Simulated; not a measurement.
```
La Te
1.0
     6.35856    0.00000    0.00000
     0.00000    6.35856    0.00000
     0.00000    0.00000    6.35856
La Te
4 4
Cartesian
  0.0000 0.0000 0.0000
  3.1793 3.1793 0.0000
  3.1793 0.0000 3.1793
  0.0000 3.1793 3.1793
  3.1793 0.0000 0.0000
  0.0000 3.1793 0.0000
  0.0000 0.0000 3.1793
  3.1793 3.1793 3.1793
```

Space group Fm-3m; computed without spin polarisation.

The calculation used an electronic-structure code, DFT, PBEsol, PAW with the program's default frozen-core files, scalar-relativistic; relaxation of cell and atoms.

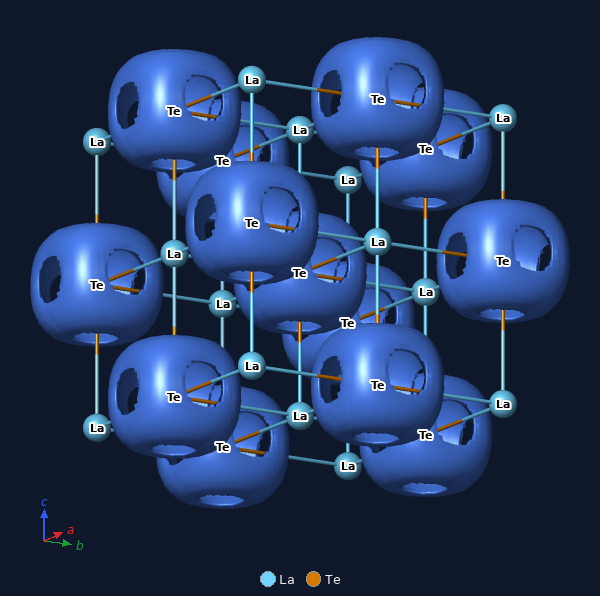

LaTe. Isosurface of the electron localisation function at 0.65 (blue), seen at an oblique angle. Only the valence region is drawn (cores and ρ < 0.01 e/Å³ removed). Sticks mark near contacts.

### Identify the bonds, lone pairs and shells in this picture.

The ELF exceeds this value in four regions wrapped around Te (the valence shell of each), counted in one cell of 8 atoms. Regions shared between cells count once. Along the contacts the grid gives the following. La–Te (3.18 Å): the ELF peaks at about 0.65 in the valence shell of Te, 1.2 Å from its nucleus, and drops to about 0.20 between the two atoms.

Timing: the PBEsol relaxation behind this (2 atoms in its input) needed 19 s of wall time on one thread of Intel Xeon Platinum 8488C (Sapphire Rapids), with a peak memory of 0.5 GiB. The command was `dft run input.yaml --threads 1 --pin off --max-ram 3072MiB --backend cpu --events-out ev --progress --plain --runs-dir out`. The host was shared, so the time is rough. The program was a development build.
